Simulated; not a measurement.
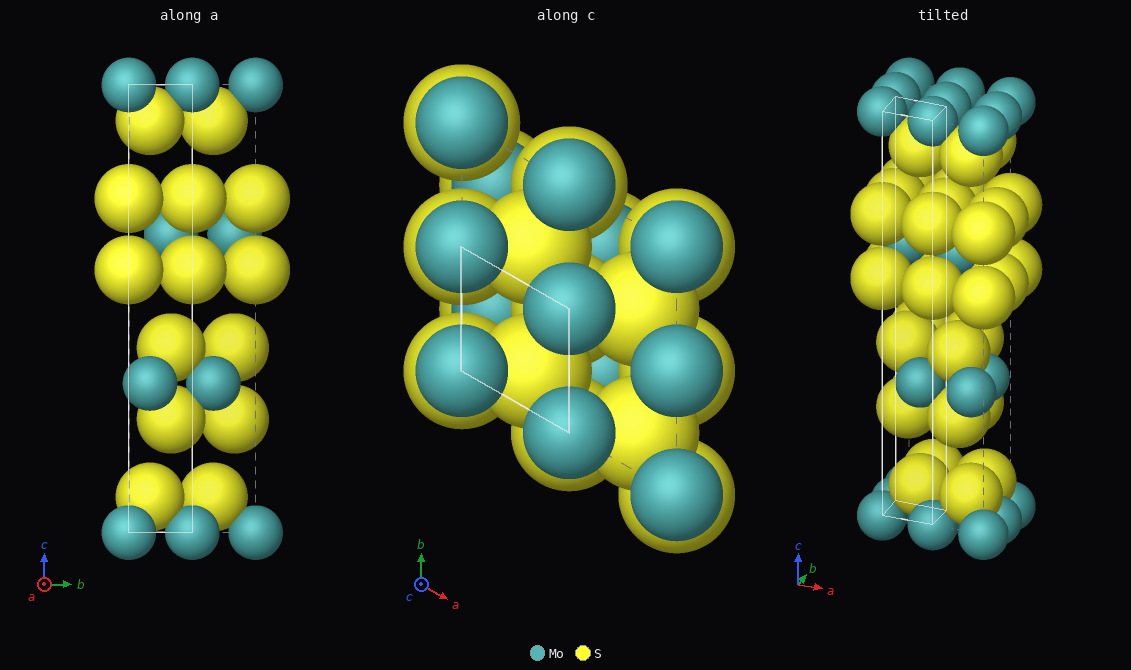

The structure above is drawn in space-filling style and viewed along the a axis, along the c axis and slightly off an axis. A 2×2×1 array of cells is drawn; the conventional unit cell has the solid edges.

Summary of the structure:

- Its composition is MoS$_{2}$.
- It belongs to space group R3m (No. 160) and has a rhombohedral (trigonal R) lattice.
- Content of the cell: 3 Mo, 6 S (Z = 3).
- The coordination shell of Mo holds six S in a trigonal prismatic arrangement. Each S is bonded to three Mo in a trigonal pyramidal arrangement. Some metal-metal contacts may not be counted.

The structure was taken from a structure listed in the Materials Project, with elements exchanged, so it need not be a known form of the compound. The final geometry of a relaxation with the program, DFT r2SCAN, scalar-relativistic, plane waves, PAW is shown.

Cost: the r2SCAN cell relaxation behind this (3 atoms in its input) took 4.5 min of wall time on one thread of Intel Xeon at 2.5 GHz (Skylake/Cascade Lake), with a peak memory of 0.66 GiB. The host was shared with other jobs. The program was a development build.
